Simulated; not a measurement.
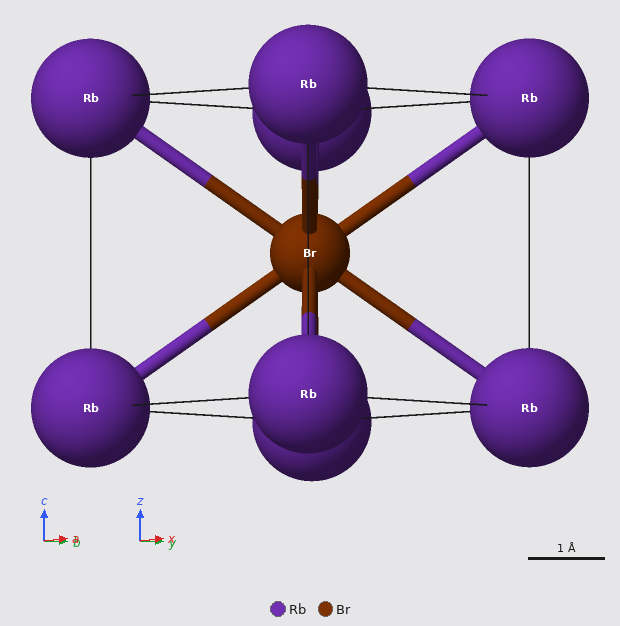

A scan of crystalline RbBr (Pm-3m): Rb1 (one in each cell of 2 atoms) is moved over the plane of the Cartesian directions [1 1 0] and z, all else fixed. The picture shows the reference cell. The picture is a ball-and-stick view of the cell of the calculation, seen nearly along the normal of the scanned plane.

The calculation used DFT PBEsol, scalar-relativistic, plane waves, PAW. Set-up: plane-wave cutoff 420 eV; k-point mesh 6 × 6 × 6; occupations gaussian; smearing width 0.05 eV; no spin polarisation. Energies (free energies at the smearing named) are counted from the cell as listed in its source, which wasn't relaxed.

Input
```yaml
crystal:
  lattice:
    - [4.1260773, 0.0, 0.0]
    - [0.0, 4.1260773, 0.0]
    - [0.0, 0.0, 4.1260773]
  atoms:
    - { symbol: Rb, position: [0.0, 0.0, 0.0] }
    - { symbol: Br, position: [0.5, 0.5, 0.5] }
basis:
  ecutwfc: 420
kpoints:
  mp_grid: { grid: [6, 6, 6] }
hamiltonian:
  xc: pbesol
scf:
  occupations: { method: gaussian, width: 0.05 }
output:
  forces: true
  stress: true
  eigenvalues: true
```

Run as
```bash
dft run input.yaml --threads 1 --pin off --max-ram 1228MiB --backend cpu --events-out ev --progress --plain --runs-dir out
```

**Predict the energy profile on a grid with rows −0.30, −0.15, 0.00, 0.15, 0.30 and columns −0.30, −0.15, 0.00, 0.15, 0.30 (displacement along [1 1 0] (Å); displacement along z (Å)).**

Rows: displacement along [1 1 0] (Å); columns: displacement along z (Å); values in meV/cell.

|  | −0.30 | −0.15 | 0.00 | 0.15 | 0.30 |
| --- | --- | --- | --- | --- | --- |
| −0.30 | 74.3 | 42.8 | 32.5 | 42.8 | 74.3 |
| −0.15 | 40.3 | 15.6 | 7.5 | 15.6 | 40.3 |
| 0.00 | 29.9 | 7.4 | 0.0 | 7.4 | 29.9 |
| 0.15 | 40.3 | 15.6 | 7.5 | 15.6 | 40.3 |
| 0.30 | 74.3 | 42.8 | 32.5 | 42.8 | 74.3 |

In pairs of (displacement along [1 1 0] (Å); displacement along z (Å)): the lowest computed point lies at (0.00, 0.00) (0.0 meV/cell), the highest at (−0.30, −0.30), (0.30, 0.30), (0.30, −0.30), (−0.30, 0.30) (74.3 meV/cell).  Over the ranges scanned the energy rises by about as much along both axes.

As a map, interpolated between the computed points (dots):

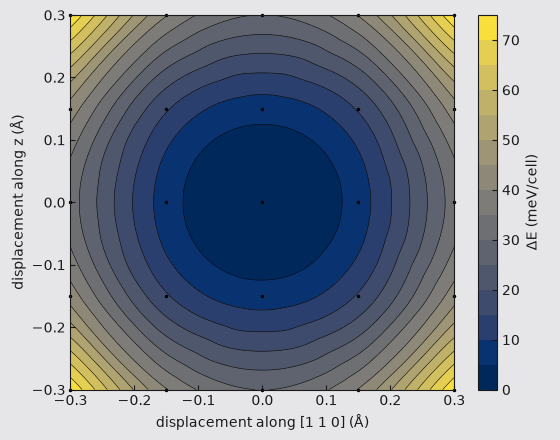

Run times: 9 of the runs behind this (PBEsol single point; inputs of 2 atoms) took 1.4 to 6.1 s of wall time each (median 4.7 s), on one thread (processor not recorded). The program was a development build.
